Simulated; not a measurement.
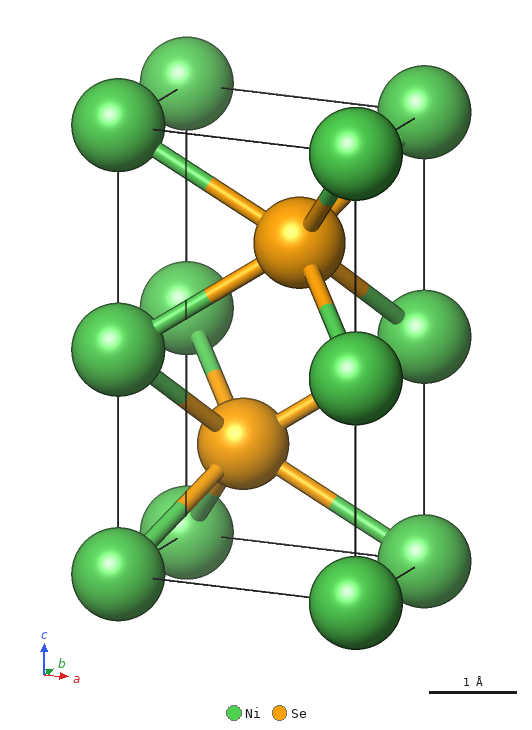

The image is a ball-and-stick drawing of a crystal, viewed slightly off an axis. The conventional unit cell is outlined; an atom on or near a face, edge or corner is repeated at each equivalent position.

**Work out the formula from the picture.**

NiSe. The cell holds 2 Ni, 2 Se, counting shared atoms by their share.

**To which lattice type does it belong?**

Primitive hexagonal.

**Identify the space group.**

P6_3/mmc (No. 194), with Ni on 2a and Se on 2c.

**To which structure type does it belong?**

Nickel arsenide (NiAs) type.

**How far does the bonding extend?**

The bonds build a three-dimensional framework.

The cell started as a structure listed in the Materials Project. The geometry was optimised with the program, DFT PBE, scalar-relativistic, plane waves, PAW.

Run time: the PBE cell relaxation behind this (4 atoms in its input) took 58 s of wall time on one thread of Intel Xeon at 2.8 GHz (Skylake/Cascade Lake), with a peak memory of 0.56 GiB. The host was shared, so the time is rough. The program was a development build.
